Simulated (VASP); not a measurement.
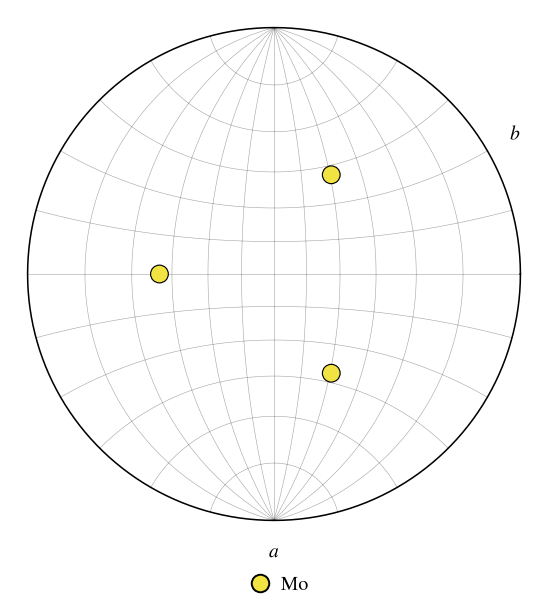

Crystal: MoS2, a cell listed in the Materials Project, as set up for an electronic-structure calculation. Directions from one sulfur atom at (2/3, 1/3, 0.780) to its bonded neighbours, in stereographic projection down c (filled: above the plane of the page or in it, open: below). Geometry calculated from the standardised cell; symmetry tolerance 0.002 Å.

Neighbours are counted up to 3.08 Å for Mo.

```cif
data_structure
_symmetry_space_group_name_H-M 'P 1'
_symmetry_Int_Tables_number 1
_cell_length_a 3.1845
_cell_length_b 3.1845
_cell_length_c 21.6705
_cell_angle_alpha 90.000
_cell_angle_beta 90.000
_cell_angle_gamma 120.000
_cell_volume 190.32
loop_
_atom_site_label
_atom_site_type_symbol
_atom_site_fract_x
_atom_site_fract_y
_atom_site_fract_z
_atom_site_occupancy
Mo1 Mo 0.33333 0.66667 0.85116 1
Mo2 Mo 0.66667 0.33333 0.14884 1
S1 S 0.66667 0.33333 0.77963 1
S2 S 0.33333 0.66667 0.07725 1
S3 S 0.66667 0.33333 0.92275 1
S4 S 0.33333 0.66667 0.22037 1
```

### How many neighbours are there, and at what angles?

3: 3 Mo at 2.40 Å. Angles between bonds: 83° (3×).

### What is the site's symmetry in the crystal?

Point group 3m (C3v), order 6: one threefold axis, three mirror planes. In P-3m1, No. 164 this is Wyckoff position 2d.

Time and hardware: the PBE single point behind this (6 atoms in its input) needed 2.7 min of wall time on one MPI rank of Intel Xeon Platinum 8488C (Sapphire Rapids). Command: `mpirun -np 1 vasp_std > vasp.out`. The host was shared, so the time is rough.
